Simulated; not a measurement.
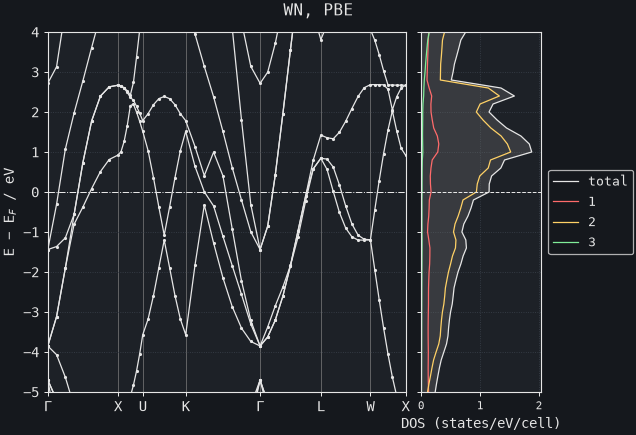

Band structure and density of states. Energies are counted from the Fermi level. The path runs straight from each named point to the next. The partial curves are projected on atomic shells.

System: WN, space group Fm-3m, 2 atoms in the cell; a = 2.92 Å, b = 2.92 Å, c = 2.92 Å, α = 60.00°, β = 60.00°, γ = 60.00°.

Computed with an electronic-structure code: DFT, PBE, all-electron LAPW, scalar-relativistic, no spin polarisation, 14×14×14 k mesh, Fermi-Dirac smearing of 0.08 eV.

Q: The numbered curves are projections. Which is which? The candidates: N 2p, N 2s, W 5d.

A: 1 is N 2p; 2 is W 5d; 3 is N 2s.

Q: Does this material conduct, going by its bands?

A: A metal: 5 bands cross the Fermi level along this path.

The electron count is odd and the run has no spin polarisation, so a magnetic state may lie lower. The cell is at 79 GPa in this functional. Spin-orbit coupling is left out, which matters for W.

Time and hardware: the run behind this (2 atoms in its input) needed 15 s of wall time on one thread (processor not recorded). The program was a development build.
